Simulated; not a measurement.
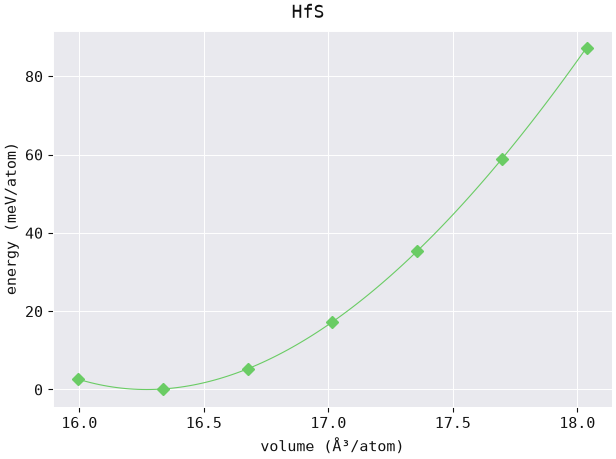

Plotted: energy against volume for HfS, space group P-6m2 (No. 187).

Starting cell:
```
Hf S
1.0
     3.38520    0.00000    0.00000
    -1.69260    2.93167    0.00000
     0.00000    0.00000    3.42924
Hf S
1 1
Direct
  0.00000 0.00000 0.00000
  0.66667 0.33333 0.50000
```

Computed with an electronic-structure code: plane-wave DFT, no spin polarisation; energies at scaled volumes of the given cell, shape and fractions fixed, counted from the fit's minimum, third-order Birch-Murnaghan fit. Level: LDA.

```
       setting        value
        k mesh        9×9×8
   occupations  Fermi–Dirac
smearing width      0.05 eV
    potentials   built-in PAW
   wave cutoff       420 eV
density cutoff      1680 eV
```

From this curve and the settings, what does the calculation give for the pressure at the same points?

The pressure falls from 3.12 GPa at volume 16.00 Å³/atom to −14.44 GPa at 18.04 Å³/atom, and changes sign near 16.27 Å³/atom.

```csv
volume (Å³/atom),pressure (GPa)
16.00,3.12
16.34,-0.68
16.68,-4.08
17.02,-7.13
17.36,-9.85
17.70,-12.27
18.04,-14.44
```

Keep in mind: the atomic fractions, and in a volume scan the shape, are frozen while scaling, which makes layered, chain and framework solids too stiff.

Cost: the LDA equation of state behind this (2 atoms in its input) took 25 s of wall time on 2 threads of Arm Neoverse V1. The host was shared, so the time is rough. The program was a development build.
